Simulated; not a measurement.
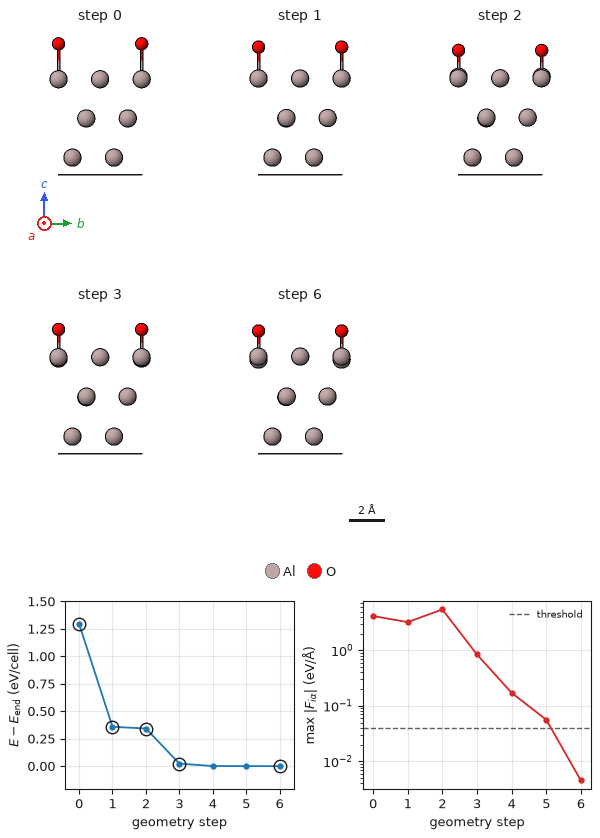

Frames of a constrained relaxation of a slab of composition Al$_{12}$O (cut from the Fm-3m phase), marked on the history of the run. Style: ball-and-stick. Shown: the cell of the calculation, outlined in the plane, without the vacuum, along the a axis.

Case: 1 O a cell, anchor, over a top Al site. The slab is the (1 1 1) face of Al with O on it. 4 atoms are held fixed.

The calculation used an electronic-structure code, DFT PBE+D3(BJ), scalar-relativistic, plane waves, PAW. Set-up: plane-wave cutoff 420 eV; k-point mesh 4 × 4 × 1; occupations gaussian; smearing width 0.1 eV; collinear spin; dipole correction; atoms relaxed in a fixed cell; force threshold 0.04 eV/Å; at most 100 steps.

Q: What happens along the run?

A: The largest move is that of the O atom, 0.48 Å along the normal (−c). By element the largest moves are O 0.48 Å, Al 0.10 Å. The cell doesn't change. Among the contacts that change: Al–O 2.080 → 1.681 Å. The energy falls by 1.298 eV per cell of the calculation in 6 geometry steps. The largest force component left free by the constraints goes from 4.1 to 0.0045 eV/Å. The program noted that the starting moments weren't kept. From step 0 to 1: the O atom moves most (0.19 Å), energy −0.939 eV per cell of the calculation. From step 1 to 2: the O atom moves most (0.19 Å), energy −15.7 meV per cell of the calculation. From step 2 to 3: an Al atom moves most (0.16 Å), energy −0.319 eV per cell of the calculation. From step 3 to 6: the O atom moves most (0.09 Å), energy −23.6 meV per cell of the calculation.

```csv
step,"E − E(0), meV/atom","largest force component, eV/Å"
0,0.00,4.1482
1,-72.22,3.2230
2,-73.43,5.4447
3,-98.00,0.8428
4,-99.73,0.1718
5,-99.75,0.0563
6,-99.81,0.0045
```

Limits of the set-up: the periodic images lie only 5.6 Å apart, so the values are limited by the cell's size.

Time and hardware: the PBE+D3(BJ) relaxation behind this (13 atoms in its input) took 36 s of wall time on 4 threads of Intel Xeon Platinum 8488C (Sapphire Rapids), with a peak memory of 1 GiB. Command: `dft run input.yaml --threads 4 --pin off --max-ram 10240MiB --backend cpu --events-out ev --progress --plain --runs-dir out`. The host was shared, so the time is rough. The program was a development build.
